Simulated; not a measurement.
The calculation's input:

```
crystal:
  lattice:
    - [4.5152900669, 0.0, 0.0]
    - [-2.2576450334, 3.9103559034, 0.0]
    - [0.0, 0.0, 5.5975873079]
  atoms:
    - { symbol: Ti, position: [0.0, 0.0, 0.0] }
    - { symbol: Ti, position: [0.0, 0.0, 0.5] }
    - { symbol: Ti, position: [0.3333333333, 0.6666666667, 0.25] }
    - { symbol: Ti, position: [0.3333333333, 0.6666666667, 0.75] }
    - { symbol: Ti, position: [0.6666666667, 0.3333333333, 0.25] }
    - { symbol: Ti, position: [0.6666666667, 0.3333333333, 0.75] }
basis:
  ecutwfc: 420
kpoints:
  mp_grid: { grid: [12, 12, 6] }
hamiltonian:
  xc: pbesol
scf:
  occupations: { method: gaussian, width: 0.15 }
output:
  forces: true
  stress: true
  eigenvalues: true
  write_density: true
  write_potential: true
  elf: true
  volumetric_format: npy
```

Launched as:

```sh
dft run input.yaml --threads 2 --pin off --max-ram 5120MiB --backend cpu --events-out ev --progress --plain --runs-dir out
```

Space group P6/mmm; a structure from a database of computed crystals, not necessarily the ambient phase; computed without spin polarisation.

All numbers below come from DFT PBEsol, scalar-relativistic, plane waves, PAW.

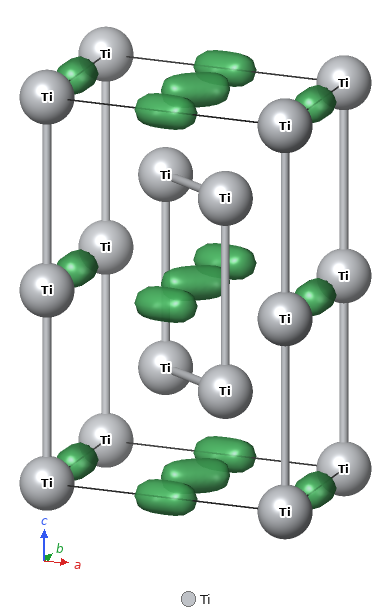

Ti. Isosurface of the ELF at 0.7 (green), seen slightly off an axis. Only the valence region is drawn (cores and ρ < 0.01 e/Å³ removed). Sticks mark near contacts.

Core electrons are frozen (PAW), and the valence fields are smoothed inside the atomic spheres.

Q: Describe the localisation domains.

A: The surface consists of six pockets between the atoms, centred on no nucleus (multi-centre or interstitial), counted in one cell of 6 atoms. Any copies at cell faces, edges or corners count once. There are no localised bonds or lone pairs at this value. Profiles from the grid: Ti–Ti (2.61 Å): the ELF is about 0.10 at the midpoint (no shared electron pair shows on this line). Ti–Ti (2.80 Å): the ELF is about 0.15 at the midpoint; no shared electron pair shows on this line.

Cost: the PBEsol single point behind this (6 atoms in its input) took 11 s of wall time on 2 threads of Arm Neoverse V2, with a peak memory of 0.52 GiB. The host was shared, and the program was a development build.
